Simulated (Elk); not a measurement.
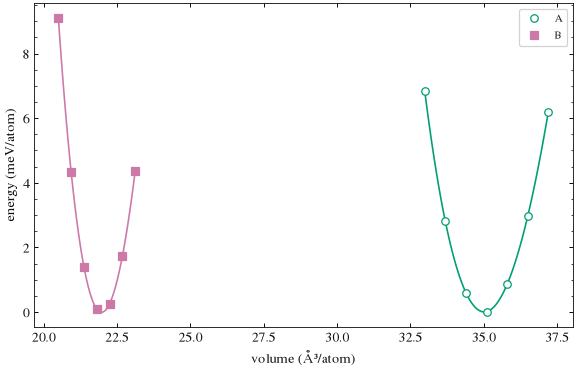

The figure compares two calculations of the energy against volume, each curve from its own zero. The first is for RbCl, space group Fm-3m (No. 225).

The cell holds 2 atoms.

Computed with Elk 11.2.3 (patched build): all-electron LAPW DFT, no spin polarisation; energies at scaled volumes of the given cell, shape and fractions fixed, counted from the fit's minimum, third-order Birch-Murnaghan fit. Level: PBEsol.

- k mesh: 7×7×7
- occupations: Fermi–Dirac
- smearing width: 0.05 eV
- potentials: APW+lo converged
- program settings: rgkmax 10

In the second, Rb is replaced by Na on all its sites, which gives NaCl in the same structure. The second calculation uses k mesh 8×8×8.

Question: Which of A and B is the second calculation, and what did the change do?

Answer: B. The equilibrium volume falls from 35.02 to 21.98 Å³/atom (−37 %) and the bulk modulus rises from 16.5 to 25.9 GPa (+57 %).

V0 and the bulk modulus come from third-order Birch–Murnaghan fits.

Timing: of two timed runs behind this (PBEsol single point; inputs of 2 atoms), the shorter needed 3.3 min of wall time and the longer 4 min, on 4 threads of Arm Neoverse V1 or Arm Neoverse V2. Launch command: `OMP_NUM_THREADS=4 elk`. The hosts were shared with other jobs, which can slow a run.
